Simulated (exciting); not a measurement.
# A series of single points on LuAl$_{3}$

System: LuAl$_{3}$ (4 atoms in the cell).
Method: Kohn-Sham DFT of a periodic cell, PBEsol, all-electron LAPW+lo, shipped species files, no spin polarisation (exciting sodium).

The 7 runs differ only in the geometry, by an even scaling of the cell at fixed fractional positions. The structure derives from a Materials Project entry.

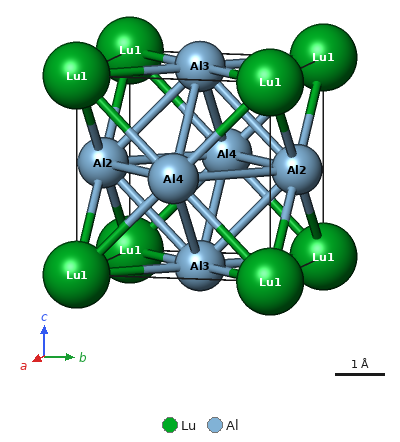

Figure 1. The structure of run 4 (ball-and-stick view of the cell of the calculation, seen slightly off an axis; atoms are numbered from 1 in the order of the input). An atom can appear more than once, as a periodic image.

**Input of run 4**
```
<input>
  <title>LuAl3</title>
  <structure speciespath="./" tshift="false">
    <crystal scale="1">
      <basevect>7.877403210329 0.000000000000 0.000000000000</basevect>
      <basevect>0.000000000000 7.877403210329 0.000000000000</basevect>
      <basevect>0.000000000000 0.000000000000 7.877403210329</basevect>
    </crystal>
    <species speciesfile="Lu.xml" rmt="2.3">
      <atom coord="0.000000000000 0.000000000000 0.000000000000"/>
    </species>
    <species speciesfile="Al.xml" rmt="2">
      <atom coord="0.500000000000 0.000000000000 0.500000000000"/>
      <atom coord="0.500000000000 0.500000000000 0.000000000000"/>
      <atom coord="0.000000000000 0.500000000000 0.500000000000"/>
    </species>
  </structure>
  <groundstate do="fromscratch" ngridk="7 7 7" rgkmax="7.8" gmaxvr="14" lmaxapw="10" lmaxmat="10" lmaxvr="8" xctype="GGA_PBE_SOL" stype="Fermi Dirac" swidth="0.00183747" nempty="14" ValenceRelativity="iora*" epsengy="1e-05" epspot="1e-05" maxscl="60" tforce="true" outputlevel="normal"/>
</input>
```

Command:
```bash
OMP_NUM_THREADS=1 exciting_smp
```

Run 5 has the same physical settings and fractional positions; its lattice vectors (Å) are:
```
   4.196149    0.000000    0.000000
   0.000000    4.196149    0.000000
   0.000000    0.000000    4.196149
```

**Results, with one run withheld**

```csv
run,volume per atom (Å³),"free energy per atom, from the lowest run given (meV)"
1,17.022,9.12
2,17.385,2.15
3,17.747,0.00
4,18.109,1.27
5,18.471,?
6,18.833,15.16
7,19.195,26.48
```

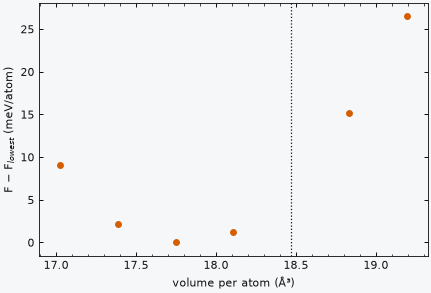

Figure 2. Free energy per atom of the runs given; the dotted line marks run 5.

What should run 5 give?

A cubic polynomial in V^(−2/3) (the Birch–Murnaghan form), fitted to the 6 runs given, misses them by at most 0.18 meV per atom. With x = V^(−2/3) − 0.14548 Å⁻², it reads F = 0.68871 − 1325.5 x + 4.9881e+05 x² + 1.1572e+05 x³ (meV per atom). At run 5 it gives 6.63 meV per atom, and the run itself gives 6.63. The fit has its minimum at 17.778 Å³ per atom, where V d²F/dV² gives 86.2 GPa: the bulk modulus at this level, since symmetry fixes the shape and the positions.

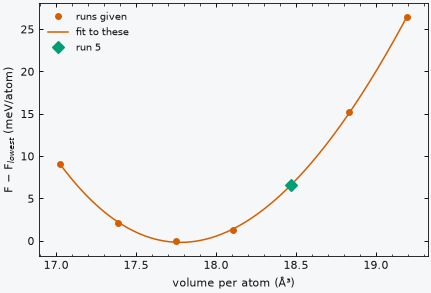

Figure 3. The fit and the withheld run.

**Some lines of the output (run 5)**
```
[...]
 DOS at Fermi energy (states/Ha/cell)       :        58.75566169
 Absolute change in total energy   (target) :  0.519310E-04  ( 0.100000E-04)
 Total energy                               :    -15303.78897502
 Fermi energy                               :         0.28442068
 DOS at Fermi energy (states/Ha/cell)       :        58.75569365
 Absolute change in total energy   (target) :  0.132015E-04  ( 0.100000E-04)
 Total energy                               :    -15303.78897505
 DOS at Fermi energy (states/Ha/cell)       :        58.75568498
 Absolute change in total energy   (target) :  0.354321E-07  ( 0.100000E-04)
 Total energy                               :    -15303.78897509
 DOS at Fermi energy (states/Ha/cell)       :        58.75568590
 Absolute change in total energy   (target) :  0.369128E-07  ( 0.100000E-04)
 Total energy                               :    -15303.78897557
 DOS at Fermi energy (states/Ha/cell)       :        58.75568706
```

Wall times with 4 atoms in the input: PBEsol equation of state (6 runs), 3.4 to 4 min each; PBEsol single point, 4 min. They ran on one thread of AMD EPYC 7R43 (Zen 3). This isn't a like-for-like benchmark. The hosts were shared with other jobs.
